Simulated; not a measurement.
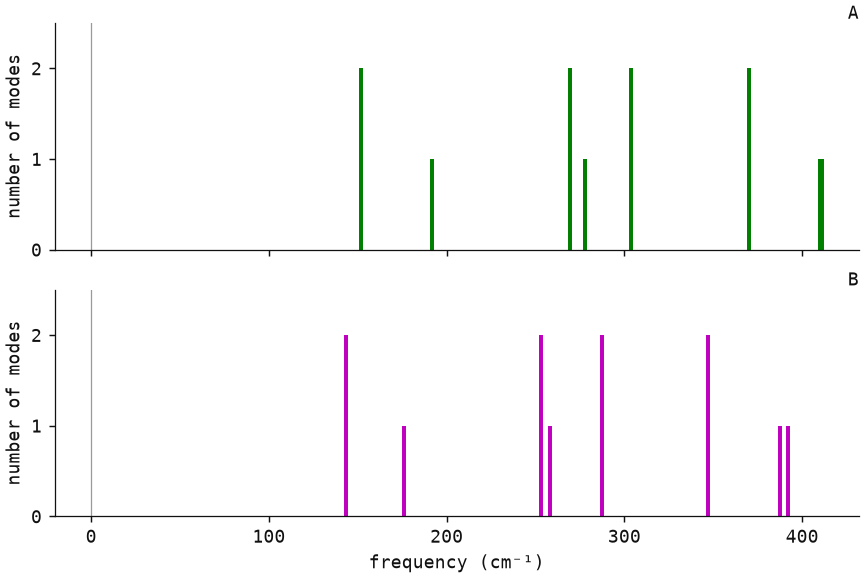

The figure compares two calculations of the zone-centre optical phonon frequencies (the three acoustic modes are left out). The first is for Al₃Ru₂, space group I4/mmm (No. 139).

The given structure:
```cif
data_structure
_symmetry_space_group_name_H-M 'P 1'
_symmetry_Int_Tables_number 1
_cell_length_a 7.4578
_cell_length_b 7.4578
_cell_length_c 7.4578
_cell_angle_alpha 156.264
_cell_angle_beta 156.264
_cell_angle_gamma 33.817
_cell_volume 67.14
loop_
_atom_site_label
_atom_site_type_symbol
_atom_site_fract_x
_atom_site_fract_y
_atom_site_fract_z
_atom_site_occupancy
Al1 Al 0.00000 0.00000 0.00000 1
Al2 Al 0.80673 0.80673 0.00000 1
Al3 Al 0.19327 0.19327 0.00000 1
Ru1 Ru 0.60548 0.60548 0.00000 1
Ru2 Ru 0.39452 0.39452 0.00000 1
```

Computed with an electronic-structure code: harmonic phonon frequencies at the zone centre with atoms at rest in the given cell, without the long-range term of polar modes, the three translations left out, imaginary frequencies are negative; plane waves with PAW datasets, Γ-centred k mesh. Level: LDA, no spin polarisation.

| setting | value |
| --- | --- |
| wave cutoff | 420 eV |
| k mesh | 16×16×16 |
| occupations | Fermi–Dirac |
| smearing width | 0.15 eV |
| volume relative to the relaxed cell | 1.02 |
| phonon method | linear response |

In the second, the cell is compressed by 3.4 % in volume, to 12.98 Å³/atom.

**Which of A and B is the second calculation, and what did the change do?**

A. The highest mode rises from 392.2 to 411.3 cm⁻¹ (+4.9 %) and the lowest optical mode rises from 143.4 to 152.0 cm⁻¹ (+6.0 %). The shift of the highest mode amounts to a Grüneisen parameter of 1.38.

For both, limits of the calculation: metal sensitive to the k mesh.

Run times: two timed runs behind this (LDA phonon) took 6.9 min of wall time each, on 2 threads of Intel Xeon 6975P-C (Granite Rapids). Launch command: `dft run input.yaml --threads 2 --pin off --max-ram 6144MiB --backend cpu --events-out ev --progress --plain --runs-dir out`. The hosts were shared with other jobs. The program was a development build.
